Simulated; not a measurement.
```
Al Ga P
1.0
     0.00000    3.83110    0.00000
    -3.83110    0.00000    0.00000
     0.00000    0.00000    5.41015
Al Ga P
1 1 2
Direct
  0.49954 0.50000 0.50000
  0.01264 0.00000 0.00000
  0.46612 0.00000 0.25120
  0.00582 0.50000 0.74880
```

Space group Pm; a structure from a database of computed crystals, not necessarily the ambient phase; changed on purpose from its base cell (mode 8 frozen in at -0.132 Å, equal normal strain along x, y and z -0.0167); not relaxed (largest force 2.0 eV/Å); computed pressure about 5 GPa in this cell; PAW files of the earlier set (soft_1).

The calculation used DFT PBE, scalar-relativistic, plane waves, PAW.

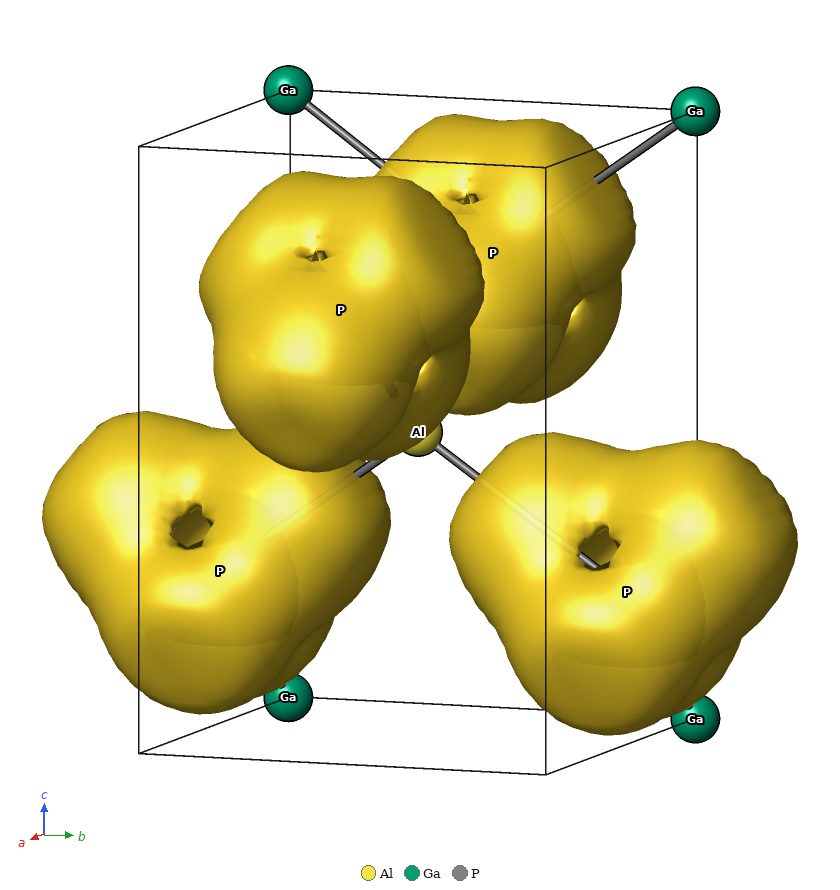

AlGaP$_{2}$. Isosurface of the electron localisation function at 0.7 (yellow), seen slightly off an axis. Only the valence region is drawn (cores and ρ < 0.01 e/Å³ removed). Sticks mark near contacts.

In a PAW calculation such maps are meaningful between the atoms, not at the nuclei.

**What do the ELF domains correspond to?**

The surface consists of two regions on P in which the atom's valence shell and bonds are merged, counted in one cell of 4 atoms. Any copies at cell faces, edges or corners count once. Along the contacts the grid gives the following. Ga–P (2.21 Å): the ELF peaks at about 0.90 between the atoms (a covalent bond). Al–P (2.32 Å): the ELF peaks at about 0.95 between the atoms, as expected for a covalent bond.

Cost: the PBE single point behind this (4 atoms in its input) took 60 s (wall time) on one thread of Arm Neoverse N1, with a peak memory of 0.45 GiB. Command: `dft run input.yaml --threads 1 --pin off --max-ram 2048MiB --backend cpu --events-out ev --progress --plain --runs-dir out`. The host was shared, so the time is rough. The program was a development build.
